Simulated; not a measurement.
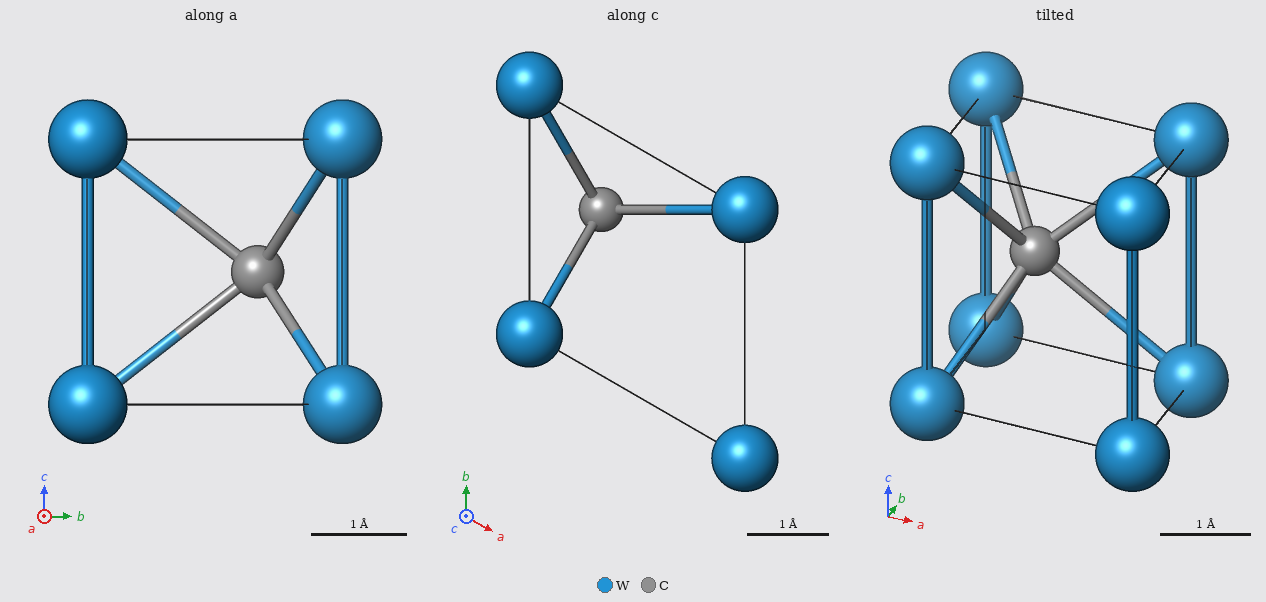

Drawn in the ball-and-stick manner and seen along the a axis, along the c axis and slightly off an axis. The outline marks the conventional unit cell.

It has the composition WC. The space group is P-6m2 (No. 187); the lattice is primitive hexagonal. Type of structure: tungsten carbide (WC) type. Counting shared atoms by their share gives 1 W, 1 C, or 2 atoms. About every W there are six C and two W (about 2.3 Å to C, 2.8 Å to W). Each C atom is coordinated by six W in a trigonal prismatic arrangement at about 2.3 Å. Some metal-metal contacts may not be counted. The bonds build a three-dimensional framework.

It goes back to a structure based on an entry of the Materials Project. It was relaxed with the program, DFT PBE, scalar-relativistic, plane waves, PAW under a constraint or pressure on the cell, so some stress remains.

At this level of theory the cell isn't at rest (stretched, at -26 GPa), so its distances can differ from those at equilibrium, the more so the softer the solid.

Cost: the PBE cell relaxation behind this (2 atoms in its input) needed 2.9 s (wall time) on 8 threads of Intel Xeon 6975P-C (Granite Rapids), with a peak memory of 0.48 GiB. The host was shared with other jobs. The program was a development build.
